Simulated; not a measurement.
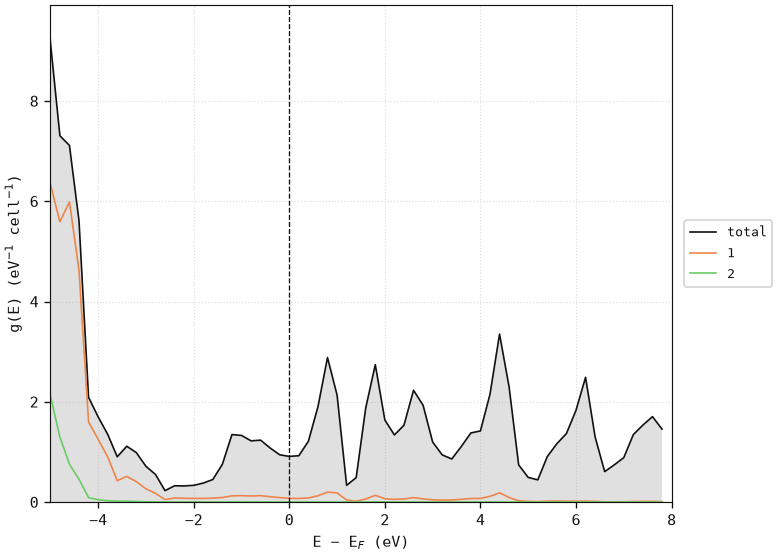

Density of states. Energies are counted from the Fermi level. The partial curves are projected on atomic shells.

System: LuAu, space group Pm-3m (No. 221), 2 atoms in the cell.

Method: DFT, PBE, all-electron LAPW, scalar-relativistic, no spin polarisation, 9×9×9 k mesh.

Q: The numbered curves are projections. Which is which? The candidates: Au 5d, Lu 4f.

A: 1 is Au 5d; 2 is Lu 4f.

Q: What is the density of states at the Fermi level?

A: It is a metal. The density of states at the Fermi level is about 0.93 per eV and cell (mean within 0.25 eV), or 0.46 per atom.

Spin-orbit coupling is left out, which matters for Au and Lu.

Cost: the run behind this (2 atoms in its input) took 33 s on one thread (processor not recorded). The program was a development build.
